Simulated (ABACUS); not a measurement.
# Energy of Ge along an even scaling of the cell

System: Ge (2 atoms in the cell).
Method: Kohn-Sham DFT of a periodic cell, PBE, PseudoDojo NC SR 0.4.1 PBE standard, no spin polarisation (ABACUS 3.10.1).

The 7 runs differ only in the geometry, by an even scaling of the cell at fixed fractional positions. The structure derives from an entry of the Crystallography Open Database.

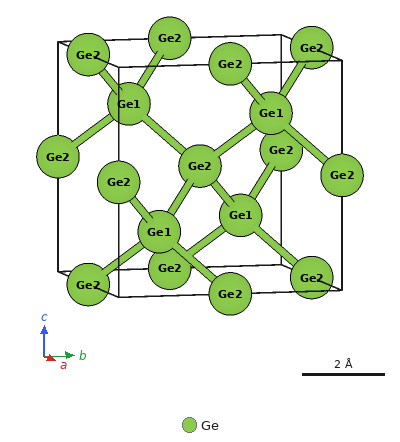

Figure 1. The structure of run 4 (ball-and-stick view of the cell 4 times as large as that of the calculation, set on its symmetry axes, seen slightly off an axis; atoms are numbered from 1 in the order of the input).

## The input of run 4
```
INPUT_PARAMETERS
suffix              Ge
calculation         scf
basis_type          lcao
pseudo_dir          ./
orbital_dir         ./
symmetry            1
dft_functional      pbe
ecutwfc             100
pseudo_rcut         10
nspin               1
nbands              18
ks_solver           genelpa
smearing_method     fd
smearing_sigma      0.00367493
scf_thr             1e-07
scf_nmax            100
mixing_type         broyden
mixing_beta         0.7
cal_force           1
cal_stress          1
out_mul             1
```

## File STRU of run 4
```
ATOMIC_SPECIES
Ge 72.6300 Ge.upf

NUMERICAL_ORBITAL
Ge_confined-atom_7au_2s2p2d.orb

LATTICE_CONSTANT
1.8897261246

LATTICE_VECTORS
0.0000000000 2.8289100000 2.8289100000
2.8289100000 0.0000000000 2.8289100000
2.8289100000 2.8289100000 0.0000000000

ATOMIC_POSITIONS
Direct

Ge
0.0
2
0.7500000000 0.7500000000 0.7500000000 1 1 1
0.5000000000 0.5000000000 0.5000000000 1 1 1
```

## File KPT of run 4
```
K_POINTS
0
Gamma
8 8 8 0 0 0
```

Command:
```bash
OMP_NUM_THREADS=1 mpirun -np 4 abacus > log
```

Lattice vectors (Å) and fractional positions of run 4:
```
   0.000000    2.828910    2.828910
   2.828910    0.000000    2.828910
   2.828910    2.828910    0.000000
Ge  0.750000  0.750000  0.750000
Ge  0.500000  0.500000  0.500000
```

Run 2 differs from it as follows:
```diff
-0.0000000000 2.8289100000 2.8289100000
-2.8289100000 0.0000000000 2.8289100000
-2.8289100000 2.8289100000 0.0000000000
+0.0000000000 2.7906767997 2.7906767997
+2.7906767997 0.0000000000 2.7906767997
+2.7906767997 2.7906767997 0.0000000000
```

## Results, with one run withheld

```csv
run,volume per atom (Å³),"free energy per atom, from the lowest run given (meV)",pressure (GPa),gap on the mesh (eV)
1,21.281,83.18,10.45,0.40
2,21.733,?,?,?
3,22.186,36.21,6.33,0.27
4,22.639,20.86,4.61,0.16
5,23.092,9.96,3.11,0.00
6,23.545,3.15,1.74,0.00
7,23.997,0.00,0.49,0.00
```

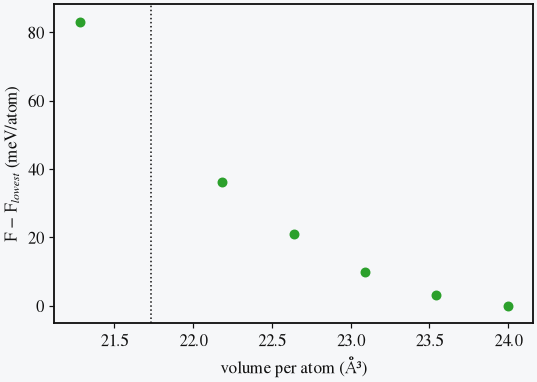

Figure 2. Free energy per atom of the runs given; the dotted line marks run 2.

What should run 2 give?

A cubic polynomial in V^(−2/3) (the Birch–Murnaghan form), fitted to the 6 runs given, misses them by at most 0.05 meV per atom. With x = V^(−2/3) − 0.12451 Å⁻², it reads F = 17.462 + 7163.2 x + 7.3887e+05 x² + 4.0267e+06 x³ (meV per atom). At run 2 it gives 56.83 meV per atom, and the run itself gives 56.84. The slope of the fit gives a pressure −dF/dV of 8.27 GPa there, and the run prints 8.27 GPa. The fit has no minimum inside this range. The gap on the mesh lies between 0.00 eV (run 5) and 0.40 eV (run 1); run 2 has 0.33 eV. These are gaps of this functional on this mesh, which can miss the band edges; they aren't the measured gap.

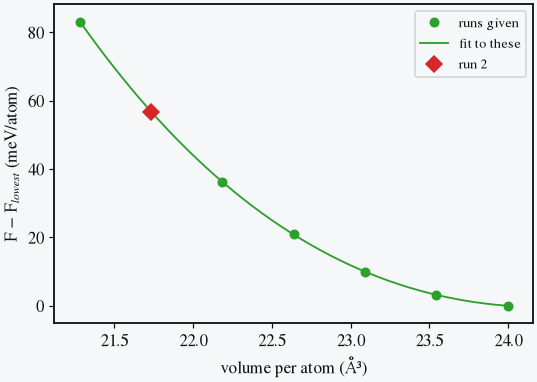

Figure 3. The fit and the withheld run.

## Some lines of the output (run 2)
```
[...]
                             Volume (A^3) = 43.4668
 E_Fermi        0.7364705595         10.0201960180
 E_Fermi        0.7492615476         10.1942263393
 E_Fermi        0.7575535637         10.3070450069
 E_Fermi        0.7586335932         10.3217395612
 E_Fermi        0.7588726471         10.3249920575
 E_Fermi        0.7588794282         10.3250843188
 E_Fermi        0.7588968649         10.3253215567
 E_KS(sigma->0) -357.2626714016      -4860.8080137640
 E_Fermi        0.7588967077         10.3253194179
 final etot is -4860.8081263 eV
 EFERMI = 10.325319418 eV
 TOTAL-PRESSURE: 82.747767 KBAR
 !FINAL_ETOT_IS -4860.8081263083049635 eV
```

Notes: Points of doubt noted for this run: home made orbitals.

Wall-clock times with 2 atoms in the input: PBE equation of state (6 runs), 2.9 to 3.6 s each; PBE single point, 3.6 s. They ran on 4 MPI ranks of Intel Xeon at 2.6 GHz (Ice Lake). Each time covers all that its run computed. The hosts were shared with other jobs.
